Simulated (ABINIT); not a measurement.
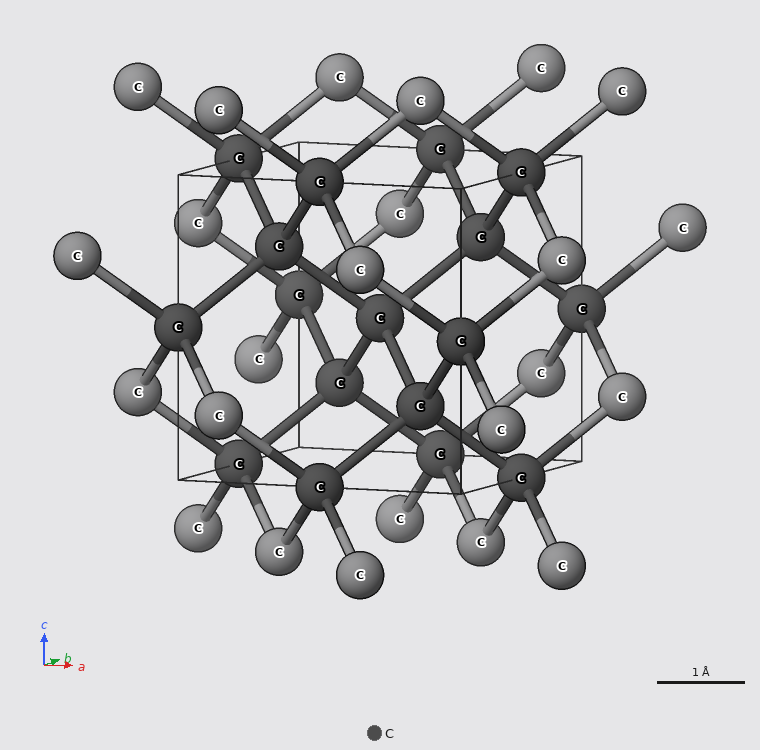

*The structure (ball-and-stick view of the cell 4 times as large as that of the calculation, set on its symmetry axes, seen slightly off an axis; neighbours outside the cell are drawn fainter). An atom can appear more than once, as a periodic image.*

**Single-point calculation of C**

C (Fd-3m, 2 atoms in the cell), computed with Kohn-Sham DFT of a periodic cell, PBE0, PseudoDojo NC SR PBE v0.4.1 standard, no spin polarisation (ABINIT 10.8.3).

The structure derives from an entry of the Crystallography Open Database.

The program's output
```
.Version 10.8.3 of ABINIT
 Symmetries : space group Fd -3 m (#227); Bravais cF (face-center cubic)
================================================================================
 Values of the parameters that define the memory need of the present run
     intxc =       0    ionmov =       0      iscf =       7    lmnmax =       4
     lnmax =       4     mgfft =      24  mpssoang =       2    mqgrid =    3001
     natom =       2  nloc_mem =       1    nspden =       1   nspinor =       1
    nsppol =       1      nsym =      48    n1xccc =    2501    ntypat =       1
    occopt =       1   xclevel =       2
       mpw =         648          nfft =       13824          nkpt =          29
================================================================================
================================================================================

--------------------------------------------------------------------------------
------------- Echo of variables that govern the present computation ------------
--------------------------------------------------------------------------------
 -outvars: echo values of preprocessed input variables --------
            acell      4.7660140852E+00  4.7660140852E+00  4.7660140852E+00 Bohr
              amu      1.20110000E+01
           diemac      6.00000000E+00
             ecut      3.10000000E+01 Hartree
           enunit           1
 fockdownsampling           2       2       2
              ixc          41
                       outvar_i_n : Printing only first  50 k-points.
         kptrlatt        8    0    0      0    8    0      0    0    8
          kptrlen      3.81281127E+01
            natom           2
            nband           6
          nbandhf           4
            ngfft          24      24      24
             nkpt          29
           nkpthf          64
            nstep          60
             nsym          48
           ntypat           1
        optforces           0
        optstress           0
           prtden           0
        prtebands           0
           prteig           0
            prtwf           0
            rprim      0.0000000000E+00  7.0710678120E-01  7.0710678120E-01
                       7.0710678120E-01  0.0000000000E+00  7.0710678120E-01
                       7.0710678120E-01  7.0710678120E-01  0.0000000000E+00
          spgroup         227
           toldfe      1.00000000E-07 Hartree
            typat      1  1
          usefock           1
           xangst      2.6750549982E+00  2.6750549982E+00  2.6750549982E+00
                       1.7833699988E+00  1.7833699988E+00  1.7833699988E+00
            xcart      5.0551213184E+00  5.0551213184E+00  5.0551213184E+00
                       3.3700808789E+00  3.3700808789E+00  3.3700808789E+00
             xred      7.5000000000E-01  7.5000000000E-01  7.5000000000E-01
                       5.0000000000E-01  5.0000000000E-01  5.0000000000E-01
            znucl        6.00000

================================================================================

 chkinp: Checking input parameters for consistency.

================================================================================
== DATASET  1 ==================================================================

--- !DatasetInfo
iteration_state: {dtset: 1, }
dimensions: {natom: 2, nkpt: 29, mband: 6, nsppol: 1, nspinor: 1, nspden: 1, mpw: 648, }
cutoff_energies: {ecut:  31.0, pawecutdg:  -1.0, }
electrons: {nelect:   8.00000000E+00, charge:   0.00000000E+00, occopt:   1.00000000E+00, tsmear:   1.00000000E-02, }
meta: {optdriver: 0, ionmov: 0, optcell: 0, iscf: 7, paral_kgb: 0, }
...

 Exchange-correlation functional for the present dataset will be:
  PBE0 with alpha=0.25

 Real(R)+Recip(G) space primitive vectors, cartesian coordinates (Bohr,Bohr^-1):
 R(1)=  0.0000000  3.3700809  3.3700809  G(1)= -0.1483644  0.1483644  0.1483644
 R(2)=  3.3700809  0.0000000  3.3700809  G(2)=  0.1483644 -0.1483644  0.1483644
 R(3)=  3.3700809  3.3700809  0.0000000  G(3)=  0.1483644  0.1483644 -0.1483644
 Unit cell volume ucvol=  7.6551017E+01 bohr^3
 Angles (23,13,12)=  6.00000000E+01  6.00000000E+01  6.00000000E+01 degrees

 getcut: wavevector=  0.0000  0.0000  0.0000  ngfft=  24  24  24
         ecut(hartree)=     31.000   => boxcut(ratio)=   2.00914

--- Pseudopotential description ------------------------------------------------
- pspini: atom type   1  psp file is ./C.upf
12 -101130 1 -1 1248                          pspcod,pspxc,lmax,lloc,mmax
     nproj     2     2

   6.90154688E+01                                ecore*ucvol(ha*bohr**3)
--------------------------------------------------------------------------------

================================================================================

--- !BeginCycle
iteration_state: {dtset: 1, }
solver: {iscf: 7, nstep: 60, nline: 4, wfoptalg: 0, }
tolerances: {toldfe: 1.00E-07, }
...

     iter   Etot(hartree)      deltaE(h)  residm     vres2
 ETOT  1  -11.154809396327    -1.115E+01 8.920E-02 1.671E+01
 ETOT  2  -12.034664312124    -8.799E-01 9.860E-04 2.715E+00
 ETOT  3  -12.035810570562    -1.146E-03 1.964E-03 8.368E-01
 ETOT  4  -12.036084142006    -2.736E-04 7.656E-04 5.761E-04
 ETOT  5  -12.036063536008     2.061E-05 5.132E-04 1.980E-03
 ETOT  6  -12.036057678106     5.858E-06 2.496E-04 4.796E-05
 ETOT  7  -12.036057860880    -1.828E-07 2.730E-04 4.559E-06
 ETOT  8  -12.036058044928    -1.840E-07 2.264E-04 2.143E-07
 ETOT  9  -12.036057955192     8.974E-08 2.160E-04 9.335E-09
 ETOT 10  -12.036057919614     3.558E-08 1.436E-04 6.128E-10

 At SCF step   10, etot is converged :
  for the second time, diff in etot=  3.558E-08 < toldfe=  1.000E-07

--- !ResultsGS
iteration_state: {dtset: 1, }
comment   : Summary of ground state results
lattice_vectors:
- [  0.0000000,   3.3700809,   3.3700809, ]
- [  3.3700809,   0.0000000,   3.3700809, ]
- [  3.3700809,   3.3700809,   0.0000000, ]
lattice_lengths: [   4.76601,    4.76601,    4.76601, ]
lattice_angles: [ 60.000,  60.000,  60.000, ] # degrees, (23, 13, 12)
lattice_volume:   7.6551017E+01
convergence: {deltae:  3.558E-08, res2:  6.128E-10, residm:  1.436E-04, diffor:  0.000E+00, }
etotal    :  -1.20360579E+01
entropy   :   0.00000000E+00
fermie    :   3.40679366E-01
cartesian_stress_tensor: null
pressure_GPa: null
xred      :
- [  7.5000E-01,   7.5000E-01,   7.5000E-01,  C]
- [  5.0000E-01,   5.0000E-01,   5.0000E-01,  C]
cartesian_forces: null
force_length_stats: {min: null, max: null, mean: null, }
...

 Integrated electronic density in atomic spheres:
 ------------------------------------------------
 Atom  Sphere_radius  Integrated_density
    1        2.00000          4.71065946
    2        2.00000          4.71065946
================================================================================

 ----iterations are completed or convergence reached----

 Mean square residual over all n,k,spin=   29.442E-07; max=  14.361E-05
 reduced coordinates (array xred) for    2 atoms
       0.750000000000      0.750000000000      0.750000000000
       0.500000000000      0.500000000000      0.500000000000

 cartesian coordinates (angstrom) at end:
    1      2.67505499823742     2.67505499823742     2.67505499823742
    2      1.78336999882495     1.78336999882495     1.78336999882495
 length scales=  4.766014085200  4.766014085200  4.766014085200 bohr
              =  2.522066039020  2.522066039020  2.522066039020 angstroms
 Fermi (or HOMO) energy (eV) =   9.27036   Average Vxc (eV)= -10.60120
 Eigenvalues (   eV  ) for nkpt=  29  k points:
 kpt#   1, nband=  6, wtk=  0.00195, kpt=  0.0000  0.0000  0.0000 (reduced coord)
 -14.32705    9.27036    9.27036    9.27036   17.09967   17.09967
 prteigrs : prtvol=0 or 1, do not print more k-points.

--- !EnergyTerms
iteration_state     : {dtset: 1, }
comment             : Components of total free energy in Hartree
kinetic             :  8.40586354777834E+00
hartree             :  9.58287922234280E-01
xc                  : -3.53518162820942E+00
Ewald energy        : -1.27873442511249E+01
psp_core            :  9.01561744859048E-01
local_psp           : -4.63655605790017E+00
non_local_psp+x     : -1.34268919725149E+00
total_energy        : -1.20360579196143E+01
...

--- !EnergyTermsDC
iteration_state     : {dtset: 1, }
comment             : '"Double-counting" decomposition of free energy'
band_energy         : -1.74286122207104E-01
Ewald energy        : -1.27873442511249E+01
psp_core            :  9.01561744859048E-01
xc_dc               :  2.40086760922342E-02
total_energy_dc     : -1.20360599523807E+01
...

== END DATASET(S) ==============================================================
================================================================================

 -outvars: echo values of variables after computation  --------
            acell      4.7660140852E+00  4.7660140852E+00  4.7660140852E+00 Bohr
           etotal     -1.2036057920E+01
            fcart      9.9999999999E+99  9.9999999999E+99  9.9999999999E+99
                       9.9999999999E+99  9.9999999999E+99  9.9999999999E+99
            rprim      0.0000000000E+00  7.0710678120E-01  7.0710678120E-01
                       7.0710678120E-01  0.0000000000E+00  7.0710678120E-01
                       7.0710678120E-01  7.0710678120E-01  0.0000000000E+00
           strten      9.9999999999E+99  9.9999999999E+99  9.9999999999E+99
                       9.9999999999E+99  9.9999999999E+99  9.9999999999E+99
           xangst      2.6750549982E+00  2.6750549982E+00  2.6750549982E+00
                       1.7833699988E+00  1.7833699988E+00  1.7833699988E+00
             xred      7.5000000000E-01  7.5000000000E-01  7.5000000000E-01
                       5.0000000000E-01  5.0000000000E-01  5.0000000000E-01
 Calculation completed.
```

This output came from the following input.

Input
```
pp_dirpath "./"
pseudos "C.upf"

acell 4.7660140852 4.7660140852 4.7660140852
rprim
     0.0000000000     0.7071067812     0.7071067812
     0.7071067812     0.0000000000     0.7071067812
     0.7071067812     0.7071067812     0.0000000000
ntypat 1
znucl 6
natom 2
typat 1 1
xred
     0.7500000000     0.7500000000     0.7500000000
     0.5000000000     0.5000000000     0.5000000000

ecut 843.552974 eV

kptopt 1
ngkpt 8 8 8
nshiftk 1
shiftk 0.0 0.0 0.0

ixc 41
fockdownsampling 2 2 2

nband 6
occopt 1

nstep 60
diemac 6.0
toldfe 1.0e-7

iomode 3
prtwf 0
prtden 0
prteig 0
prtebands 0
enunit 1
```

Launch command:
```bash
mpirun --bind-to none -np 4 abinit run.abi > log 2>&1
```

Results in brief

```json
{"quantity": "outcome", "value": "converged"}
{"quantity": "space group (tolerance 0.01 Å)", "value": "Fd-3m (227)"}
{"quantity": "electrons treated", "value": "8"}
{"quantity": "free energy", "value": "−327.5178 eV"}
{"quantity": "Fermi energy", "value": "9.270 eV"}
{"quantity": "gap on the k-point mesh", "value": "6.17 eV"}
{"quantity": "hardware", "value": "4 threads of Arm Neoverse V1, 24 GiB of memory available, shared host"}
{"quantity": "wall time", "value": "2.4 min (CPU time 9.6 min)"}
{"quantity": "peak memory", "value": "0.28 GiB"}
```

Notes

Points of doubt noted for this run: cutoff too low for stress.
